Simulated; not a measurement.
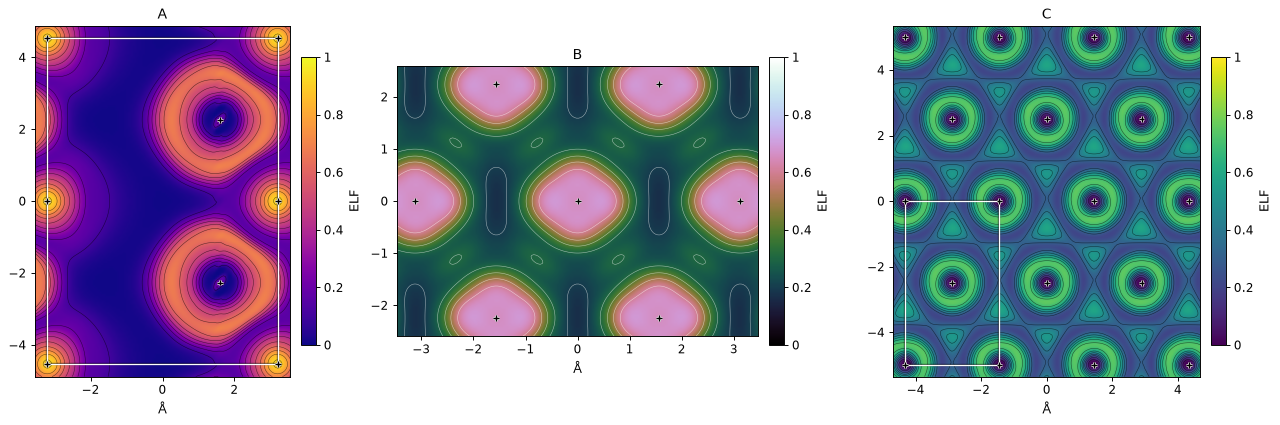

The ELF of 3 systems, each on a plane through atoms (crosses mark nuclei in the plane).

All numbers below come from DFT r2SCAN, scalar-relativistic, plane waves, PAW.

System 1: CdTe, the (110) plane of the conventional cell. Space group F-43m; computed pressure about 3 GPa in this cell.

```
Cd Te
1.0
     6.41000    0.00000    0.00000
     0.00000    0.00000   -6.41000
     0.00000    6.41000    0.00000
Cd Te
4 4
Direct
  0.50000 0.50000 0.00000
  0.00000 0.50000 0.50000
  0.00000 0.00000 0.00000
  0.50000 0.00000 0.50000
  0.75000 0.75000 0.25000
  0.25000 0.75000 0.75000
  0.25000 0.25000 0.25000
  0.75000 0.25000 0.75000
```

System 2: Pt, the (011) plane of the conventional cell. Space group I4/mmm; a structure from a database of computed crystals, not necessarily the ambient phase; changed on purpose from its base cell (strain -0.015 along x and y, +0.015 along z, atoms carried along); computed pressure about −3 GPa in this cell.

```
CELL_PARAMETERS angstrom
3.12091 0.00000 0.00000
0.00000 3.12091 0.00000
0.00000 0.00000 3.21597
ATOMIC_POSITIONS crystal
Pt 0.00000 0.00000 0.00000
Pt 0.50000 0.50000 0.50000
```

System 3: Ta, the (001) plane of the calculation cell. Space group P6₃/mmc; a cell that goes back to a database of computed crystals (as listed there, or changed since), not necessarily the ambient phase.

```cif
data_structure
_symmetry_space_group_name_H-M 'P 1'
_symmetry_Int_Tables_number 1
_cell_length_a 2.8880
_cell_length_b 5.0021
_cell_length_c 5.8767
_cell_angle_alpha 115.188
_cell_angle_beta 104.224
_cell_angle_gamma 90.000
_cell_volume 73.94
loop_
_atom_site_label
_atom_site_type_symbol
_atom_site_fract_x
_atom_site_fract_y
_atom_site_fract_z
_atom_site_occupancy
Ta1 Ta 0.12500 0.79167 0.25000 1
Ta2 Ta 0.62500 0.29167 0.25000 1
Ta3 Ta 0.87500 0.20833 0.75000 1
Ta4 Ta 0.37500 0.70833 0.75000 1
```

**Which map belongs to which system?**

Panel A is system 1, CdTe: the plane holds Cd and Te. Cd–Te (2.78 Å): the ELF is about 0.50 at the midpoint and 0.15 at its lowest between the atoms. Panel B is system 2, Pt: the plane holds Pt. Pt–Pt (2.73 Å): the ELF is about 0.30 at the midpoint: no localised pair shows between them. Panel C is system 3, Ta: the plane holds Ta. Ta–Ta (2.89 Å): the ELF is about 0.30 at the midpoint.

Time and hardware: 3 timed runs behind this (r2SCAN single point) took 25 s to 2.9 min of wall time each, on one thread of Intel Xeon at 2.5 GHz (Skylake/Cascade Lake). Launch command: `dft run input.yaml --threads 1 --pin off --max-ram 2560MiB --backend cpu --events-out ev --progress --plain --runs-dir out`. The hosts were shared, so the times are rough. The program was a development build.
